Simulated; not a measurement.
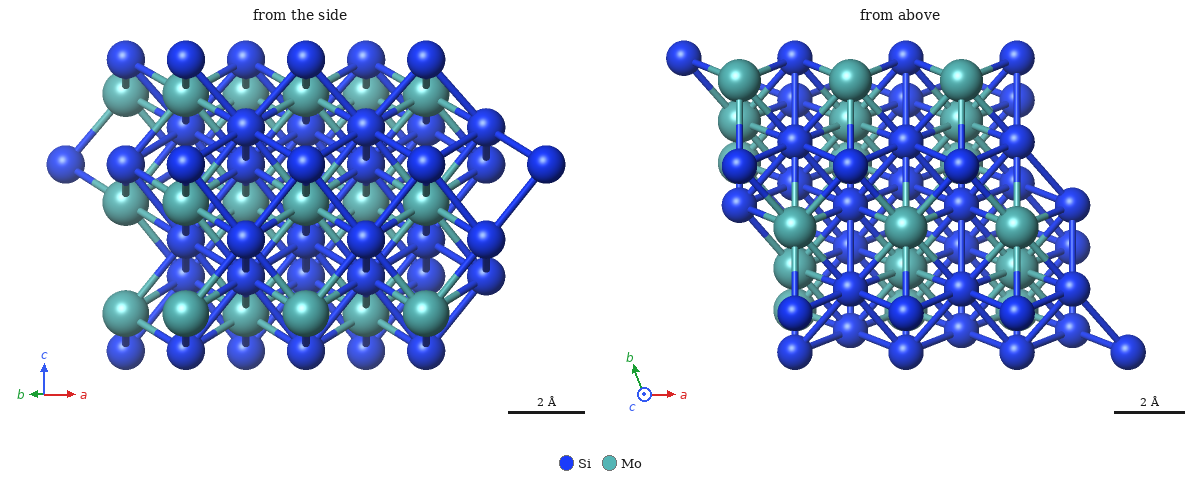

A ball-and-stick picture of a periodic slab, seen from the side and from above. The surface normal points up in side views; the vacuum is left out. 3×2 cells are drawn in the plane, with atoms at the edges repeated.

The cell holds 6 Si, 3 Mo. The slab was cut from bulk Si2Mo (I4/mmm).

**How is each face terminated?**

The top face ends in Si, the bottom face in Si. The two faces are alike.

**How far apart are the outermost atoms along the normal?**

About 8 Å from the lowest to the highest atom.

**What layers make up the slab, from top to bottom?**

Nine planes: Si / Mo / Si / Si / Mo / Si / Si / Mo / Si.

**Give the Miller indices of the face.**

(1 0 1).

The calculation used an electronic-structure code, DFT PBEsol, scalar-relativistic, plane waves, PAW, with E_cut = 420 eV, the zone sampled with 10×7×1 points, Gaussian smearing of 0.1 eV, no spin polarisation.

**What is the work function on either side?**

5.03 eV on both faces.

The structure comes from a structure based on an entry of the Crystallography Open Database, from which, or from its relaxed cell, a slab was cut. The atoms were relaxed in a fixed cell with DFT PBEsol, scalar-relativistic, plane waves, PAW, but for four held in place.

Some atoms or directions were held in place while the rest relaxed, and force components of up to 0.9 eV/Å remain.

A run of the PBEsol relaxation behind this (9 atoms in its input) needed 30 s (wall time) on 4 threads of Intel Xeon 6975P-C (Granite Rapids), with a peak memory of 0.92 GiB. Launch command: `dft run input.yaml --threads 4 --pin off --max-ram 10240MiB --backend cpu --events-out ev --progress --plain --runs-dir out`. The host was shared, so the time is rough. The program was a development build.
